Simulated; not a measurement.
System: FePt₃, space group Pm-3m (No. 221).

Input file:
```
crystal:
  lattice:
    - [3.8586381794, 0.0, 0.0]
    - [0.0, 3.8586381794, 0.0]
    - [0.0, 0.0, 3.8586381794]
  atoms:
    - { symbol: Fe, position: [0.0, 0.0, 0.0], spin: 3.58 }
    - { symbol: Pt, position: [0.0, 0.5, 0.5] }
    - { symbol: Pt, position: [0.5, 0.0, 0.5] }
    - { symbol: Pt, position: [0.5, 0.5, 0.0] }
basis:
  ecutwfc: 420
  ecutrho_ratio: 4
kpoints:
  mp_grid: { grid: [10, 10, 10] }
hamiltonian:
  xc: pbesol
scf:
  occupations: { method: gaussian, width: 0.15 }
  lower_state_search: "off"
output: {}
magnetization:
  spin_polarized: true
phonons:
  method: fd
  supercell: [2, 2, 2]
  qpath:
    path:
      - [[0.0, 0.0, 0.0], [0.0, 0.5, 0.0], [0.5, 0.5, 0.0], [0.0, 0.0, 0.0], [0.5, 0.5, 0.5], [0.0, 0.5, 0.0]]
      - [[0.5, 0.5, 0.5], [0.5, 0.5, 0.0]]
    npoints: 6
  temperatures: { t_min: 0, t_max: 1000, t_step: 100 }
checkpoint:
  read: start.run
  write: ck
  compress: false
  write_wavefunctions: false
  write_every: 100000
```

Launched with:
```bash
dft run input.yaml --threads 4 --pin off --max-ram 7168MiB --backend cpu --events-out ev --progress --plain --runs-dir out
```

How it was computed, with an electronic-structure code: plane-wave density functional theory, PAW datasets, Gaussian smearing 0.15 eV: harmonic lattice thermodynamics at fixed volume from displacements in the supercell given. Level: PBEsol, collinear spin. The state reached is ferromagnetic.

PAW set soft_2; wave cutoff 420 eV; symmetry use detected; k mesh of unit cell 10×10×10; supercell (2, 2, 2).

What does the calculation give for the phonon free energy against temperature? The temperature takes the values 100, 200, 300, 400, 500, 600, 700, 800, 900, 1000 K.

The phonon free energy falls from 21 meV/atom at temperature 100 K to −433 meV/atom at 1000 K. The zero point phonon energy is 25.8 meV/atom.

```tsv
temperature (K)	phonon free energy (meV/atom)
100	21
200	-1
300	-35
400	-78
500	-126
600	-180
700	-239
800	-300
900	-365
1000	-433
```

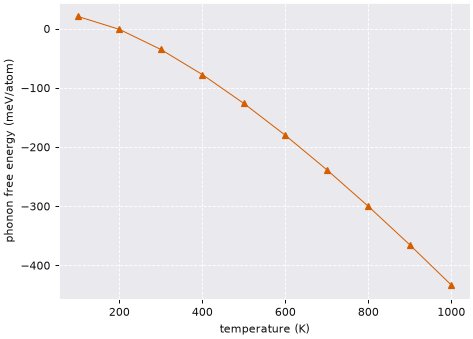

Note: a metal or a gap under 0.1 eV, low and unstable modes depend on mesh and smearing.

Cost: the PBEsol phonon run behind this took 24 min on 4 threads of Arm Neoverse V2, with a peak memory of 6.1 GiB. The host was shared, so the time is rough. The program was a development build.
